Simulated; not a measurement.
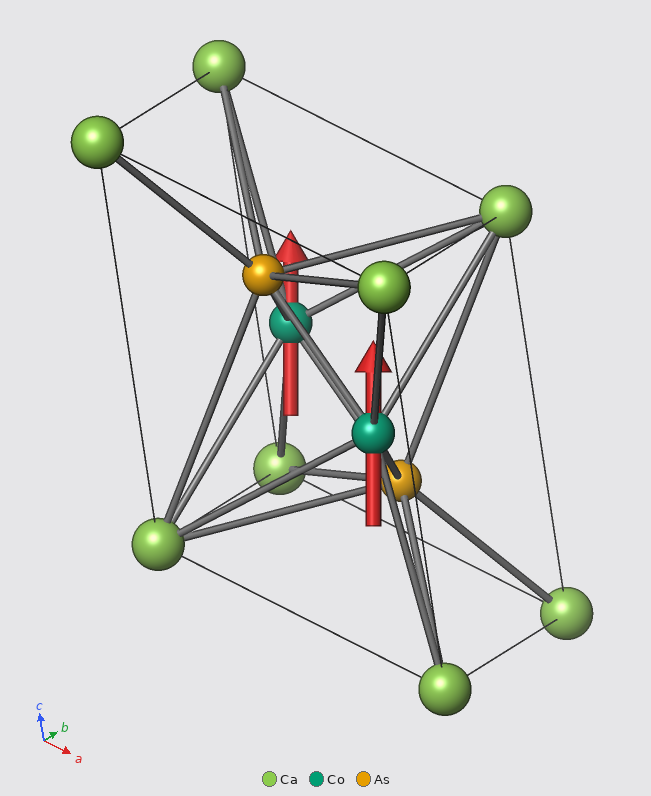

Ball-and-stick drawing of the structure, looking slightly off an axis. The cell (the run's own, in a reduced setting) is outlined; an atom on or near a face, edge or corner is repeated at each equivalent position. Arrows are the site magnetic moments above 0.25 μB (those induced on non-metal atoms are left out); longer means larger, and red and blue are up and down (without spin-orbit coupling the axis itself is arbitrary).

This is the state reached for CaCo2As2. All computed values are from DFT PBEsol, scalar-relativistic, plane waves, PAW. Settings: an energy cutoff of 420 eV, k-points about 0.18 Å⁻¹ apart, Gaussian smearing of 0.1 eV, collinear spins.

### Name the magnetic order and give the moments.

Ferromagnetic (within this cell). Site moments: 2 Co +0.6 μB. The net spin moment of the whole cell is 1.2 μB.

The model was built from a structure listed in the Materials Project. Atoms and cell were optimised with DFT PBEsol, scalar-relativistic, plane waves, PAW.

A run of the PBEsol cell relaxation behind this (5 atoms in its input) took 3.8 min of wall time on 2 threads of Arm Neoverse V2, with a peak memory of 1 GiB. The host was shared with other jobs. The program was a development build.
